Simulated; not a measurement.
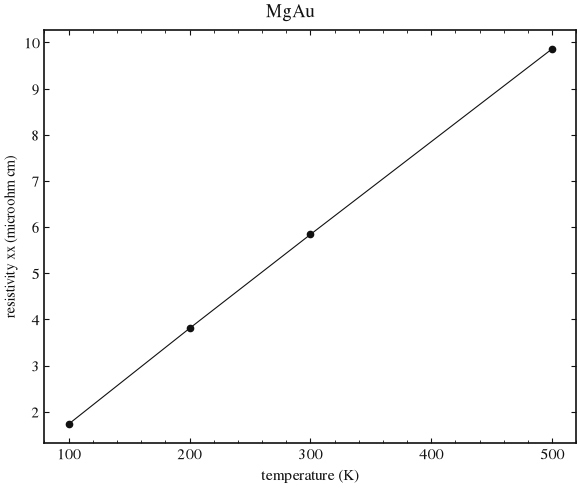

**Figure.** Resistivity xx against temperature for MgAu, space group Pm-3m (No. 221).

The resistivity yy equals the resistivity xx; the resistivity zz equals the resistivity xx.

The resistivity xx rises from 1.73 microohm cm at temperature 100 K to 9.86 microohm cm at 500 K. The electron-phonon coupling λ is 0.37. The transport coupling lambda is 0.408.

Calculation: phonon-limited resistivity of a metal from the Boltzmann equation with electron-phonon coupling by linear response, and its product with the mean free path (xx yy zz), no spin-orbit coupling; plane waves with PAW datasets, Γ-centred k mesh. Level: PBEsol.

wave cutoff 420 eV; k mesh 16×16×16; occupations Fermi–Dirac; smearing width 0.15 eV; pressure 0 GPa; phonon method linear response; q mesh 4×4×4; fine mesh 20×20×20.

Cell as given: a = 3.259 Å, b = 3.259 Å, c = 3.259 Å, α = 90.00°, β = 90.00°, γ = 90.00°; 2 atoms.

Limits of the calculation: fine mesh not converged; metal sensitive to the k mesh.

Cost: the PBEsol phonon run behind this needed 30 min on 2 threads (processor not recorded). The program was a development build.
